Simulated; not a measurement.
Convergence test: the smearing width is varied and all else is held.
System: Hf$_{3}$N$_{2}$ (R3m, 5 atoms in the cell).
Method: DFT r2SCAN, scalar-relativistic, plane waves, PAW; cutoff 500 eV, 6×6×6 k-mesh, Gaussian smearing.
ΔE is the free energy less its value at the smallest setting, 0.01 eV.
Dashed lines or grey bands mark the tolerance: 1 meV/atom.
The atoms sit off their equilibrium sites.
Values: 0.4 eV, 0.2 eV, 0.1 eV, 0.05 eV and 0.01 eV.

**How do the results converge (to 1 meV/atom)?**

The free energy is within 1 meV/atom of the smallest setting's value from 0.05 eV down. It is off by −18 meV/atom at 0.4 eV, −4.5 meV/atom at 0.2 eV and −1.3 meV/atom at 0.1 eV. The free energy falls with the width because it holds the −TS term of the fractional occupations.

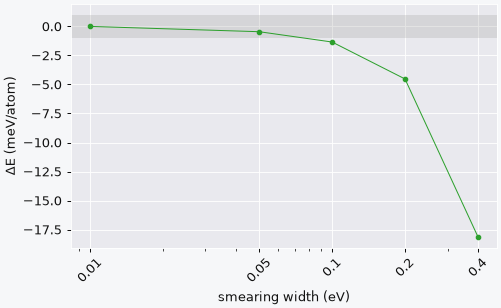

Timing: 5 timed runs behind this (r2SCAN single point; inputs of 5 atoms) took 13 to 55 s of wall time each (median 14 s), on one thread of Intel Xeon 6975P-C (Granite Rapids) or Intel Xeon at 2.5 GHz (Skylake/Cascade Lake). The hosts were shared, and the program was a development build.
